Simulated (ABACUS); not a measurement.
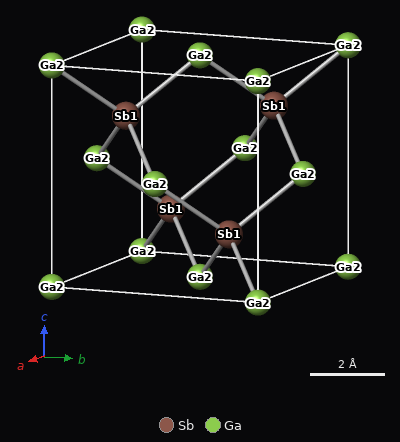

Figure 1. The structure as given in the input (ball-and-stick view of the cell 4 times as large as that of the calculation, set on its symmetry axes, seen slightly off an axis; atoms are numbered from 1 in the order of the input). Near neighbours in the crystal (not all of them lie inside the picture): Sb has 4 Ga at 2.65 Å; Ga has 4 Sb at 2.65 Å.

# Electronic-structure run, with input and output: GaSb

- system: GaSb (F-43m, 2 atoms in the cell)
- method: Kohn-Sham DFT of a periodic cell, BLYP, SPMS ONCV 1.0 PBE, no spin polarisation (ABACUS 3.10.1)

The structure derives from an entry of the Crystallography Open Database. It belongs to a series of runs on one base structure; here: bands on the converged density.

Log
```
ABACUS v3.10.1

               Atomic-orbital Based Ab-initio Computation at UStc

 ------------------------------------------------------------------------------------

 READING GENERAL INFORMATION
                           global_out_dir = OUT.GaSb/
                           global_in_card = INPUT
                               pseudo_dir = ./
                              orbital_dir = ./
                                    DSIZE = 4
                                    GSIZE = 1

 READING UNITCELL INFORMATION
                                    ntype = 2
                  lattice constant (Bohr) = 1.88973
              lattice constant (Angstrom) = 1

 READING ATOM TYPE 1
                               atom label = Sb
                      L=0, number of zeta = 2
                      L=1, number of zeta = 2
                      L=2, number of zeta = 2
             number of atom for this type = 1

 READING ATOM TYPE 2
                               atom label = Ga
                      L=0, number of zeta = 2
                      L=1, number of zeta = 2
                      L=2, number of zeta = 2
             number of atom for this type = 1

                        TOTAL ATOM NUMBER = 2
DIRECT COORDINATES
    atom                   x                   y                   z     mag                  vx                  vy                  vz
taud_Sb1            0.7500000000        0.7500000000        0.7500000000  0.0000        0.0000000000        0.0000000000        0.0000000000
taud_Ga1            0.0000000000        0.0000000000        0.0000000000  0.0000        0.0000000000        0.0000000000        0.0000000000

                          Volume (Bohr^3) = 386.336
                             Volume (A^3) = 57.249

 Lattice vectors: (Cartesian coordinate: in unit of a_0)
                   +0              +3.059              +3.059
               +3.059                  +0              +3.059
               +3.059              +3.059                  +0
 Reciprocal vectors: (Cartesian coordinate: in unit of 2 pi/a_0)
            -0.163452           +0.163452           +0.163452
            +0.163452           -0.163452           +0.163452
            +0.163452           +0.163452           -0.163452
 The esolver type has been set to : ksdft_lcao

                PAO radial cut off (Bohr) = 10

 Read in pseudopotential file is 51_Sb_15_2.3_2.4_pbe_n_v1.0.upf
                     pseudopotential type = NC
          exchange-correlation functional = PBE
                 nonlocal core correction = 1
                        valence electrons = 15
                                     lmax = 3
                           number of zeta = 3
                     number of projectors = 8
                           L of projector = 0
                           L of projector = 0
                           L of projector = 1
                           L of projector = 1
                           L of projector = 2
                           L of projector = 2
                           L of projector = 3
                           L of projector = 3
 XC functional updated to : GGA_X_B88+GGA_C_LYP
          exchange-correlation functional = GGA_X_B88+GGA_C_LYP
                PAO radial cut off (Bohr) = 10

 Read in pseudopotential file is 31_Ga_13_1.9_2.4_pbe_n_v1.0.upf
                     pseudopotential type = NC
          exchange-correlation functional = PBE
                 nonlocal core correction = 1
                        valence electrons = 13
                                     lmax = 2
                           number of zeta = 3
                     number of projectors = 6
                           L of projector = 0
                           L of projector = 0
                           L of projector = 1
                           L of projector = 1
                           L of projector = 2
                           L of projector = 2
 XC functional updated to : GGA_X_B88+GGA_C_LYP
          exchange-correlation functional = GGA_X_B88+GGA_C_LYP
     initial pseudo atomic orbital number = 18

 SETUP THE ELECTRONS NUMBER
            electron number of element Sb = 15
      total electron number of element Sb = 15
            electron number of element Ga = 13
      total electron number of element Ga = 13
            AUTOSET number of electrons:  = 28
                           occupied bands = 14
                                   NLOCAL = 36
                                   NBANDS = 24
                                   NBANDS = 24
                                   NLOCAL = 36

%%%%%%%%%%%%%%%%%%%%%%%%%%%%%%%%%%%%%%%%%%%%%%%%%%%%%%%%%%%%%%%%%%%%%%%%%%%%%%%%%%%%%%%%%%%%%%%%%%%%%%%%%%
 Warning: the number of valence electrons in pseudopotential > 5 for Sb: [Kr] 4d10 5s2 5p3
 Warning: the number of valence electrons in pseudopotential > 3 for Ga: [Ar] 3d10 4s2 4p1
 Pseudopotentials with additional electrons can yield (more) accurate outcomes, but may be less efficient.
 If you're confident that your chosen pseudopotential is appropriate, you can safely ignore this warning.
%%%%%%%%%%%%%%%%%%%%%%%%%%%%%%%%%%%%%%%%%%%%%%%%%%%%%%%%%%%%%%%%%%%%%%%%%%%%%%%%%%%%%%%%%%%%%%%%%%%%%%%%%%

 SETUP THE PLANE WAVE BASIS
 energy cutoff for charge/potential (unit:Ry) = 400
            fft grid for charge/potential = [ 54, 54, 54 ]
                        fft grid division = [ 2, 2, 2 ]
        big fft grid for charge/potential = [ 27, 27, 27 ]
                                     nbxx = 5103
                                     nrxx = 40824

 SETUP PLANE WAVES FOR CHARGE/POTENTIAL
                    number of plane waves = 51913
                         number of sticks = 1831

 PARALLEL PW FOR CHARGE/POTENTIAL
     PROC   COLUMNS(POT)             PW
        1            455          12979
        2            459          12978
        3            459          12978
        4            458          12978
 --------------- sum -------------------
        4           1831          51913
                            number of |g| = 450
                                  max |g| = 36.1208
                                  min |g| = 0.0801498

----------- Double Check Mixing Parameters Begin ------------
mixing_type: broyden
mixing_beta: 0.7
mixing_gg0: 1
mixing_gg0_min: 0.1
mixing_ndim: 8
----------- Double Check Mixing Parameters End ------------

 SETUP K-POINTS
                                    nspin = 1
                                   nkstot = 102
K-POINTS DIRECT COORDINATES
 KPOINTS    DIRECT_X    DIRECT_Y    DIRECT_Z  WEIGHT
       1  0.00000000  0.00000000  0.00000000  1.0000
       2  0.05000000  0.00000000  0.05000000  1.0000
       3  0.10000000  0.00000000  0.10000000  1.0000
       4  0.15000000  0.00000000  0.15000000  1.0000
       5  0.20000000  0.00000000  0.20000000  1.0000
       6  0.25000000  0.00000000  0.25000000  1.0000
       7  0.30000000  0.00000000  0.30000000  1.0000
       8  0.35000000  0.00000000  0.35000000  1.0000
       9  0.40000000  0.00000000  0.40000000  1.0000
      10  0.45000000  0.00000000  0.45000000  1.0000
      11  0.50000000  0.00000000  0.50000000  1.0000
      12  0.50000000  0.02500000  0.52500000  1.0000
      13  0.50000000  0.05000000  0.55000000  1.0000
      14  0.50000000  0.07500000  0.57500000  1.0000
      15  0.50000000  0.10000000  0.60000000  1.0000
      16  0.50000000  0.12500000  0.62500000  1.0000
      17  0.50000000  0.15000000  0.65000000  1.0000
      18  0.50000000  0.17500000  0.67500000  1.0000
      19  0.50000000  0.20000000  0.70000000  1.0000
      20  0.50000000  0.22500000  0.72500000  1.0000
      21  0.50000000  0.25000000  0.75000000  1.0000
      22  0.48750000  0.26250000  0.75000000  1.0000
      23  0.47500000  0.27500000  0.75000000  1.0000
      24  0.46250000  0.28750000  0.75000000  1.0000
      25  0.45000000  0.30000000  0.75000000  1.0000
      26  0.43750000  0.31250000  0.75000000  1.0000
      27  0.42500000  0.32500000  0.75000000  1.0000
      28  0.41250000  0.33750000  0.75000000  1.0000
      29  0.40000000  0.35000000  0.75000000  1.0000
      30  0.38750000  0.36250000  0.75000000  1.0000
[... 72 further k points ...]

           k-point number in this process = 102
       minimum distributed K point number = 102

[... K-POINTS CARTESIAN COORDINATES: 102 rows ...]

[... K-POINTS DIRECT COORDINATES: 102 rows ...]

 SETUP PLANE WAVES FOR WAVE FUNCTIONS
     energy cutoff for wavefunc (unit:Ry) = 100
              fft grid for wave functions = [ 54, 54, 54 ]
                    number of plane waves = 7799
                         number of sticks = 511

 PARALLEL PW FOR WAVE FUNCTIONS
     PROC   COLUMNS(POT)             PW
        1            128           1950
        2            128           1951
        3            128           1951
        4            127           1947
 --------------- sum -------------------
        4            511           7799

 SET NONLOCAL PSEUDOPOTENTIAL PROJECTORS
 SET NONLOCAL PSEUDOPOTENTIAL PROJECTORS
 max number of nonlocal projetors among all species is 8

 -------------------------------------------
 NONSELF-CONSISTENT
 -------------------------------------------

 SETUP SEARCHING RADIUS FOR PROGRAM TO SEARCH ADJACENT ATOMS
                  longest orb rcut (Bohr) = 8
   longest nonlocal projector rcut (Bohr) = 2.46
                     search radius (Bohr) = 20.9
              searching radius is (Bohr)) = 20.9
         searching radius unit is (Bohr)) = 1.89
                         PeriodicBoundary = 1
                        Radius(unit:lat0) = 11.1
                                   glayer = [ 5, 5, 5 ]
                             glayer_minus = [ 4, 4, 4 ]

Find the coordinate range of the input atom(unit:lat0).
                                  min_tau = [ -24.5, -24.5, -24.5 ]
                                  max_tau = [ 29.1, 29.1, 29.1 ]
                                BoxNumber = [ 9, 9, 9 ]

 SETUP EXTENDED REAL SPACE GRID FOR GRID INTEGRATION
                          real space grid = [ 54, 54, 54 ]
                 big cell numbers in grid = [ 27, 27, 27 ]
             meshcell numbers in big cell = [ 2, 2, 2 ]
                        extended fft grid = [ 33, 33, 33 ]
                dimension of extened grid = [ 94, 94, 94 ]
                            UnitCellTotal = 125
              Atom number in sub-FFT-grid = 2
    Local orbitals number in sub-FFT-grid = 36
                                ParaV.nnr = 23814
                                 init_chg = file
 try to read charge from file
 Read in the charge density: OUT.GaSb//GaSb-CHARGE-DENSITY.restart

 LCAO ALGORITHM --------------- ION=   1  ELEC=   1--------------------------------
[... levels at 102 k points of this process ...]

 Density error is 0.00000000000
----------------------------------------------------------
     Energy           Rydberg                 eV
----------------------------------------------------------
 E_KohnSham     -319.3147345081      -4344.4998446669
 E_KS(sigma->0) -319.3145405009      -4344.4972050636
 E_Harris       -319.3147345081      -4344.4998446669
 E_band         -16.2758642847       -221.4444941460
 E_one_elec     -147.8063963866      -2011.0091917044
 E_Hartree      91.3901979689        1243.4274337248
 E_xc           -79.5984723084       -1082.9927754891
 E_Ewald        -183.2996757676      -2493.9200319915
 E_entropy(-TS) -0.0003880144        -0.0052792066
 E_descf        0.0000000000         0.0000000000
 E_exx          0.0000000000         0.0000000000
 E_Fermi        0.6720986239         9.1443709034
----------------------------------------------------------

 charge density convergence is achieved
 final etot is -4344.4998447 eV
 EFERMI = 9.1443709034 eV

 STATE ENERGY(eV) AND OCCUPATIONS    NSPIN == 1
 1/102 kpoint (Cartesian) = 0.0000 0.0000 0.0000 (1596 pws)
       1       -19.5919      0.0196078
       2       -19.5919      0.0196078
       3       -19.5919      0.0196078
       4       -19.5655      0.0196078
       5       -19.5655      0.0196078
       6       -5.88888      0.0196078
       7       -5.88888      0.0196078
       8       -5.88888      0.0196078
       9       -5.83505      0.0196078
      10       -5.83505      0.0196078
      11       -2.39792      0.0196078
      12        8.99244      0.0187116
      13        9.08553      0.0149881
      14        9.08553      0.0149881
      15        9.08553      0.0149881
      16        11.9501    8.36146e-27
      17        11.9501    8.36146e-27
      18        11.9501    8.36146e-27
      19        16.1776    1.59403e-63
      20        18.0457    9.47024e-80
      21        18.0457    9.47024e-80
      22        19.9836        0.00000
      23        19.9836        0.00000
      24        19.9836        0.00000

 2/102 kpoint (Cartesian) = 0.0000 0.016345 0.0000 (1612 pws)
       1       -19.5920      0.0196078
       2       -19.5918      0.0196078
       3       -19.5918      0.0196078
       4       -19.5656      0.0196078
       5       -19.5655      0.0196078
       6       -5.89020      0.0196078
       7       -5.88822      0.0196078
       8       -5.88822      0.0196078
       9       -5.83525      0.0196078
      10       -5.83497      0.0196078
      11       -2.36451      0.0196078
      12        8.19688      0.0196078
      13        8.94963      0.0192168
      14        8.94963      0.0192168
      15        9.85315    1.36797e-08
      16        11.8678    4.33110e-26
      17        12.1335    2.13265e-28
      18        12.1335    2.13265e-28
      19        16.3532    4.75829e-65
      20        17.6014    6.84775e-76
      21        18.0825    4.53914e-80
      22        20.1099        0.00000
      23        20.1099        0.00000
      24        20.5372        0.00000

 3/102 kpoint (Cartesian) = 0.0000 0.032690 0.0000 (1614 pws)
       1       -19.5922      0.0196078
       2       -19.5913      0.0196078
       3       -19.5913      0.0196078
       4       -19.5657      0.0196078
       5       -19.5652      0.0196078
       6       -5.89396      0.0196078
       7       -5.88629      0.0196078
       8       -5.88629      0.0196078
       9       -5.83589      0.0196078
      10       -5.83472      0.0196078
      11       -2.26440      0.0196078
      12        7.35727      0.0196078
      13        8.62148      0.0196073
      14        8.62148      0.0196073
      15        10.5527    1.14681e-14
      16        11.7054    1.11502e-24
      17        12.6027    1.79354e-32
      18        12.6027    1.79354e-32
      19        16.8288    3.51590e-69
      20        16.8857    1.12739e-69
      21        18.1930    4.97917e-81
      22        20.4905        0.00000
      23        20.4905        0.00000
      24        21.6649        0.00000

 4/102 kpoint (Cartesian) = 0.0000 0.049036 0.0000 (1626 pws)
       1       -19.5924      0.0196078
       2       -19.5906      0.0196078
       3       -19.5906      0.0196078
       4       -19.5659      0.0196078
       5       -19.5649      0.0196078
       6       -5.89955      0.0196078
       7       -5.88330      0.0196078
       8       -5.88330      0.0196078
       9       -5.83702      0.0196078
      10       -5.83434      0.0196078
      11       -2.09850      0.0196078
      12        6.53047      0.0196078
      13        8.22198      0.0196078
      14        8.22198      0.0196078
      15        10.8594    2.48845e-17
      16        11.7555    4.09765e-25
      17        13.2327    6.04931e-38
      18        13.2327    6.04931e-38
      19        16.3359    6.72884e-65
      20        17.5207    3.44123e-75
      21        18.3778    1.23516e-82
      22        21.1052        0.00000
      23        21.1052        0.00000
      24        23.0534        0.00000

 5/102 kpoint (Cartesian) = 0.0000 0.065381 0.0000 (1627 pws)
       1       -19.5927      0.0196078
       2       -19.5897      0.0196078
       3       -19.5897      0.0196078
       4       -19.5661      0.0196078
       5       -19.5645      0.0196078
       6       -5.90612      0.0196078
       7       -5.87956      0.0196078
       8       -5.87956      0.0196078
       9       -5.83867      0.0196078
      10       -5.83388      0.0196078
      11       -1.86928      0.0196078
      12        5.72501      0.0196078
      13        7.82172      0.0196078
      14        7.82172      0.0196078
      15        10.7144    4.52290e-16
      16        12.0248    1.87571e-27
      17        13.9480    3.70184e-44
      18        13.9480    3.70184e-44
      19        16.0795    1.13473e-62
      20        18.3406    2.59826e-82
      21        18.6380    6.78232e-85
      22        21.8600        0.00000
      23        21.8600        0.00000
      24        24.4593        0.00000

 6/102 kpoint (Cartesian) = 0.0000 0.081726 0.0000 (1622 pws)
       1       -19.5930      0.0196078
       2       -19.5887      0.0196078
       3       -19.5887      0.0196078
       4       -19.5664      0.0196078
       5       -19.5640      0.0196078
       6       -5.91300      0.0196078
       7       -5.87547      0.0196078
       8       -5.87547      0.0196078
       9       -5.84070      0.0196078
      10       -5.83339      0.0196078
      11       -1.58121      0.0196078
      12        4.94798      0.0196078
      13        7.45525      0.0196078
      14        7.45525      0.0196078
      15        10.4863    4.33263e-14
      16        12.0620    8.92204e-28
      17        14.7089    9.10543e-51
      18        14.7089    9.10543e-51
      19        16.1791    1.54628e-63
      20        18.9753    7.97941e-88
      21        19.2267        0.00000
      22        22.6254        0.00000
      23        22.6254        0.00000
      24        25.6715        0.00000

[... levels at 96 further k points ...]

 --------------------------------------------
 !FINAL_ETOT_IS -4344.499844666866 eV
 --------------------------------------------

 Output bands in file: OUT.GaSb/BANDS_1.dat
```

The run was set up as follows.

The input
```
INPUT_PARAMETERS
suffix              GaSb
calculation         nscf
basis_type          lcao
pseudo_dir          ./
orbital_dir         ./
symmetry            -1
dft_functional      GGA_X_B88+GGA_C_LYP
ecutwfc             100.0
pseudo_rcut         10
nspin               1
nbands              24
ks_solver           scalapack_gvx
smearing_method     fd
smearing_sigma      0.00367493
scf_thr             1e-07
scf_nmax            100
mixing_type         broyden
mixing_beta         0.7
init_chg            file
out_band            1
```

File STRU
```
ATOMIC_SPECIES
Sb 121.7600 51_Sb_15_2.3_2.4_pbe_n_v1.0.upf
Ga 69.7230 31_Ga_13_1.9_2.4_pbe_n_v1.0.upf

NUMERICAL_ORBITAL
Sb_confined-atom_8au_2s2p2d.orb
Ga_confined-atom_8au_2s2p2d.orb

LATTICE_CONSTANT
1.8897261246

LATTICE_VECTORS
0.0000000000 3.0590000000 3.0590000000
3.0590000000 0.0000000000 3.0590000000
3.0590000000 3.0590000000 0.0000000000

ATOMIC_POSITIONS
Direct

Sb
0.0
1
0.7500000000 0.7500000000 0.7500000000 1 1 1

Ga
0.0
1
0.0000000000 0.0000000000 0.0000000000 1 1 1
```

File KPT
```
K_POINTS
12
Line
0.00000000 0.00000000 0.00000000 10 // G
0.50000000 0.00000000 0.50000000 10 // X
0.50000000 0.25000000 0.75000000 10 // W
0.37500000 0.37500000 0.75000000 10 // K
0.00000000 0.00000000 0.00000000 10 // G
0.50000000 0.50000000 0.50000000 10 // L
0.62500000 0.25000000 0.62500000 10 // U
0.50000000 0.25000000 0.75000000 10 // W
0.50000000 0.50000000 0.50000000 10 // L
0.37500000 0.37500000 0.75000000 1 // K
0.62500000 0.25000000 0.62500000 10 // U
0.50000000 0.00000000 0.50000000 1 // X
```

Command:
```bash
OMP_NUM_THREADS=1 mpirun -np 4 abacus > log
```

Summary

```csv
quantity,value
outcome,converged
space group (tolerance 0.01 Å),F-43m (216)
electrons treated,28
Fermi energy of the self-consistent step,9.126 eV
hardware,"4 threads of AMD EPYC (Zen 3), 16 GiB of memory available, shared host"
wall time,1.9 s (CPU time 7.3 s)
peak memory,0.44 GiB
```

Points of doubt noted for this run: home made orbitals.
